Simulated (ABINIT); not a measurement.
# ZnS (Wurtzite-4H) (P1) in ABINIT: single point with PBE

Aim: the single point of ZnS (Wurtzite-4H) with PBE.

All numbers are computed with ABINIT 10.8.3 (patched build); they aren't measurements. Logs are shortened: lines on timing, memory, paths and dates and some standing lists are left out, and cuts for length are marked. The log counts tension as positive stress, the text compression.

### 1 The cell of the first run

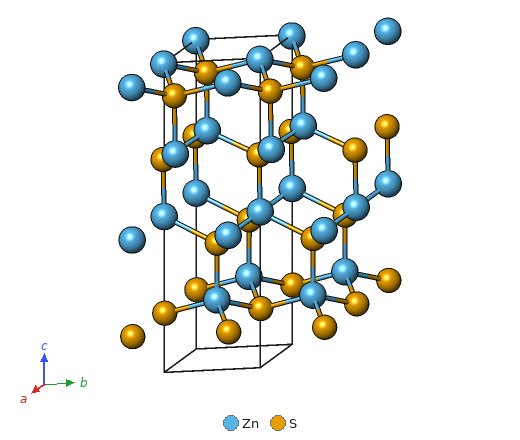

The structure, seen slightly off an axis (zinc blue, sulfur amber).

### 2 Single point, PBE (atoms moved at random, drawn with an rms of 0.05 Å)

Input file run.abi:

```
# Pseudopotentials
pp_dirpath "./"
pseudos "Zn.GGA_PBE-JTH.xml, S.GGA_PBE-JTH.xml"

# Structure
acell 7.2238560566 7.2238560565 23.6593710803
rprim
     1.0000000000     0.0000000000     0.0000000000
    -0.5000000000     0.8660254038     0.0000000000
     0.0000000000     0.0000000000     1.0000000000
ntypat 2
znucl 30 16
natom 8
typat 1 1 1 1 2 2 2 2
xred
     0.6552580000     0.3350220000     0.7498770000
     0.3072420000     0.6516710000     0.2479860000
    -0.0035850000    -0.0004060000     0.5032080000
     0.0086050000    -0.0007320000    -0.0034370000
     0.6743580000     0.3312610000     0.9394750000
     0.3451610000     0.6686360000     0.4331800000
     0.0125060000    -0.0073430000     0.6888490000
    -0.0073480000     0.0041460000     0.1905700000
chkprim 0
chksymtnons 0
tolsym 1.0e-6

# Plane-wave basis
ecut 22.0
pawecutdg 44.0

# k points
kptopt 1
ngkpt 8 8 3
nshiftk 1
shiftk 0.0 0.0 0.0

# Exchange and correlation
ixc 11

# Bands and occupations
nband 44
occopt 3
tsmear 0.05 eV

# SCF cycle
nstep 100
tolvrs 1.0e-9

# Output
iomode 3
prtwf 0
prtden 0
prteig 0
prtebands 0
enunit 1
prtvol 2
```

Potentials or basis: JTH PAW PBE v2.0.

Command:

```bash
$ mpirun --bind-to none -np 4 abinit run.abi > log 2>&1
```

run.abo:

```text
.Version 10.8.3 of ABINIT
 Symmetries : space group P1 (#  1); Bravais aP (primitive triclinic)
================================================================================
 Values of the parameters that define the memory need of the present run
     intxc =       0    ionmov =       0      iscf =      17    lmnmax =      18
     lnmax =       6     mgfft =     100  mpssoang =       3    mqgrid =    7065
     natom =       8  nloc_mem =       2    nspden =       1   nspinor =       1
    nsppol =       1      nsym =       1    n1xccc =       1    ntypat =       2
    occopt =       3   xclevel =       2
       mpw =        5318          nfft =      102400          nkpt =          98
Pmy_natom=         2
 PAW method is used; the additional fine FFT grid is defined by:
   mgfftf=       144    nfftf =    291600
================================================================================
================================================================================

--------------------------------------------------------------------------------
------------- Echo of variables that govern the present computation ------------
--------------------------------------------------------------------------------
 -outvars: echo values of preprocessed input variables --------
            acell      7.2238560566E+00  7.2238560565E+00  2.3659371080E+01 Bohr
              amu      6.53900000E+01  3.20660000E+01
          chkprim           0
      chksymtnons           0
             ecut      2.20000000E+01 Hartree
           enunit           1
              ixc          11
         kptrlatt        8    0    0      0    8    0      0    0    3
          kptrlen      5.77908485E+01
            natom           8
            nband          44
            ngfft          32      32     100
          ngfftdg          45      45     144
             nkpt          98
            nstep         100
             nsym           1
           ntypat           2
           occopt           3
        pawecutdg      4.40000000E+01 Hartree
         pawxcdev           0
           prtden           0
        prtebands           0
           prteig           0
           prtvol           2
            prtwf           0
            rprim      1.0000000000E+00  0.0000000000E+00  0.0000000000E+00
                      -5.0000000000E-01  8.6602540380E-01  0.0000000000E+00
                       0.0000000000E+00  0.0000000000E+00  1.0000000000E+00
          spgroup           1
           tolsym      1.00000000E-06
           tolvrs      1.00000000E-09
           tsmear      1.83746611E-03 Hartree
            typat      1  1  1  1  2  2  2  2
           useylm           1
           xangst      1.8645104556E+00  1.1091088607E+00  9.3884600336E+00
                      -7.1077372384E-02  2.1573928886E+00  3.1047847179E+00
                      -1.2928371391E-02 -1.3440854554E-03  6.3001641557E+00
                       3.4293441677E-02 -2.4233264860E-03 -4.3031239971E-02
[... 1601 lines left out ...]
)Next maximum=    1.9457E+00  at reduced coord.    0.0000    0.0000    0.5000
)     Minimum=   -2.2434E-01  at reduced coord.    0.0222    0.0000    0.6875
)Next minimum=   -2.2308E-01  at reduced coord.    0.6667    0.3333    0.9375
   Integrated=    7.2000E+01

--- !EnergyTerms
iteration_state     : {dtset: 1, }
comment             : Components of total free energy in Hartree
kinetic             :  4.40999155090607E+01
hartree             :  8.51784022096594E+01
xc                  : -2.17588609885195E+01
Ewald energy        : -1.83810107697968E+02
psp_core            :  3.09231008555739E+00
local_psp           : -2.98658783737014E+02
PAW spherical_terms :  7.30803863547451E+01
internal            : -2.98776738264478E+02
'-kT*entropy'       : -3.26646303374599E-12
total_energy        : -2.98776738264482E+02
total_energy_eV     : -8.13012922622918E+03
...

--- !EnergyTermsDC
iteration_state     : {dtset: 1, }
comment             : '"Double-counting" decomposition of free energy'
band_energy         : -6.46682184727149E-01
Ewald energy        : -1.83810107697968E+02
psp_core            :  3.09231008555739E+00
xc_dc               : -8.32637927098853E+01
PAW spherical_terms : -3.41484634851266E+01
internal            : -2.98776735992150E+02
'-kT*entropy'       : -3.26646303374599E-12
total_energy_dc     : -2.98776735992153E+02
total_energy_dc_eV  : -8.13012916439597E+03
...

--- !EnergyTermsWithPAWCore
iteration_state     : {dtset: 1, }
comment             : 'Components of total free energy, including PAW core contributions'
Total energy        : -8.78125873490002E+03
Total energy DC     : -8.78125873262769E+03
Total energy (eV)   : -2.38950223161259E+05
Total energy DC (eV): -2.38950223099426E+05
...

 Cartesian components of stress tensor (hartree/bohr^3)
  sigma(1 1)= -4.26215784E-05  sigma(3 2)= -8.73543767E-06
  sigma(2 2)= -6.77198445E-05  sigma(3 1)= -2.12573859E-05
  sigma(3 3)= -2.73995594E-05  sigma(2 1)= -1.98568876E-05

-Cartesian components of stress tensor (GPa)         [Pressure=  1.3508E+00 GPa]
- sigma(1 1)= -1.25397013E+00  sigma(3 2)= -2.57005449E-01
- sigma(2 2)= -1.99238661E+00  sigma(3 1)= -6.25413886E-01
- sigma(3 3)= -8.06122870E-01  sigma(2 1)= -5.84209803E-01

== END DATASET(S) ==============================================================
================================================================================

 -outvars: echo values of variables after computation  --------
            acell      7.2238560566E+00  7.2238560565E+00  2.3659371080E+01 Bohr
           etotal     -2.9877673599E+02
            fcart      1.1512312830E-02 -1.4153976013E-03  4.3728009576E-03
                       3.7352594201E-03  8.4530732617E-03  1.3420712029E-03
                       5.3196606588E-03  1.1909228698E-03 -9.1895524044E-03
                      -3.8904089906E-04 -4.2012012389E-04  1.1271780129E-02
                      -5.6707656914E-04  7.4961248485E-04 -5.9402380387E-03
                      -5.5094490705E-03 -1.5324245833E-03  1.3179602378E-02
                      -1.2049011091E-02  1.6873849904E-03 -1.4639263299E-03
                      -2.0526552787E-03 -8.7130512982E-03 -1.3572537894E-02
            rprim      1.0000000000E+00  0.0000000000E+00  0.0000000000E+00
                      -5.0000000000E-01  8.6602540380E-01  0.0000000000E+00
                       0.0000000000E+00  0.0000000000E+00  1.0000000000E+00
           strten     -4.2621578385E-05 -6.7719844462E-05 -2.7399559434E-05
                      -8.7354376735E-06 -2.1257385906E-05 -1.9856887603E-05
           xangst      1.8645104556E+00  1.1091088607E+00  9.3884600336E+00
                      -7.1077372384E-02  2.1573928886E+00  3.1047847179E+00
                      -1.2928371391E-02 -1.3440854554E-03  6.3001641557E+00
                       3.4293441677E-02 -2.4233264860E-03 -4.3031239971E-02
                       1.9447126129E+00  1.0966578622E+00  1.1762226992E+01
                       4.1449536090E-02  2.2135564595E+00  5.4234135963E+00
                       6.1841729208E-02 -2.4309407633E-02  8.6243894741E+00
                      -3.6013656675E-02  1.3725562310E-02  2.3859363984E+00
             xred      6.5525800000E-01  3.3502200000E-01  7.4987700000E-01
                       3.0724200000E-01  6.5167100000E-01  2.4798600000E-01
                      -3.5850000000E-03 -4.0600000000E-04  5.0320800000E-01
                       8.6050000000E-03 -7.3200000000E-04 -3.4370000000E-03
                       6.7435800000E-01  3.3126100000E-01  9.3947500000E-01
                       3.4516100000E-01  6.6863600000E-01  4.3318000000E-01
                       1.2506000000E-02 -7.3430000000E-03  6.8884900000E-01
                      -7.3480000000E-03  4.1460000000E-03  1.9057000000E-01
 Calculation completed.
```

Wall time 22 min (4 MPI ranks of Arm Neoverse V2, shared host); peak memory 1.1 GiB.

Results:

- Free energy: -8130.1292 eV
- Pressure: 1.4 GPa
- Largest force: 0.836 eV/Å
- Band gap on the k mesh: 2.00 eV, direct
- Valence electrons inside the program's atomic spheres: Zn 10.79, 10.82, 10.77; S 3.61, 3.59, 3.60

Forces on the atoms (eV/Å):
```
Zn   0.592 -0.073  0.225
Zn   0.192  0.435  0.069
Zn   0.274  0.061 -0.473
Zn  -0.020 -0.022  0.580
S   -0.029  0.039 -0.305
S   -0.283 -0.079  0.678
S   -0.620  0.087 -0.075
S   -0.106 -0.448 -0.698
```

Stress tensor (GPa, compression positive):
```
1.25 0.58 0.63
0.58 1.99 0.26
0.63 0.26 0.81
```

Caveat: an odd mesh through Γ misses points on the zone boundary, where band edges often lie.
